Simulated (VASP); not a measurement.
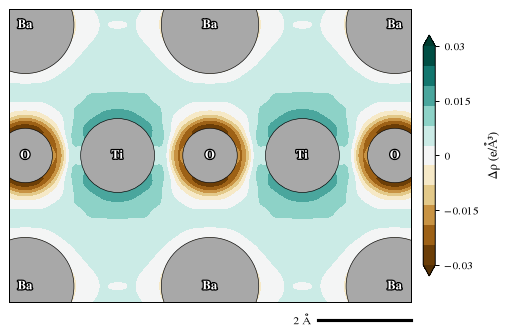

BaTiO3. Difference of the valence pseudo-densities of two functionals at the same geometry, on the (011̄) plane of the calculation cell: PBEsol less r2SCAN.

Both computed with VASP (plane waves, PAW), on the same k-point mesh. Grey discs cover the atomic cores.

```xyz
5
Lattice="3.9832 0.0000 0.0000 0.0000 3.9832 0.0000 0.0000 0.0000 3.9832" Properties=species:S:1:pos:R:3 pbc="T T T"
Ba    0.0000    0.0000    0.0000
Ti    1.9916    1.9916    1.9916
O     1.9916    1.9916    0.0000
O     0.0000    1.9916    1.9916
O     1.9916    0.0000    1.9916
```

Q: What does the difference map show?

A: Against r2SCAN, PBEsol gives more density around Ti (+0.008 e/Å³ on average at 1.1 Å from the nucleus), less density around O (−0.020 e/Å³ on average at 0.7 Å from the nucleus) and a change of +0.006 e/Å³ at the midpoint of Ti–O and +0.005 e/Å³ at the midpoint of Ba–O.

Wall times with 5 atoms in the input: r2SCAN single point, 3.4 min; PBEsol single point, 4.4 min. They ran on one MPI rank of Intel Xeon Platinum 8488C (Sapphire Rapids). The times give a sense of scale, and aren't a controlled comparison. The hosts were shared with other jobs.
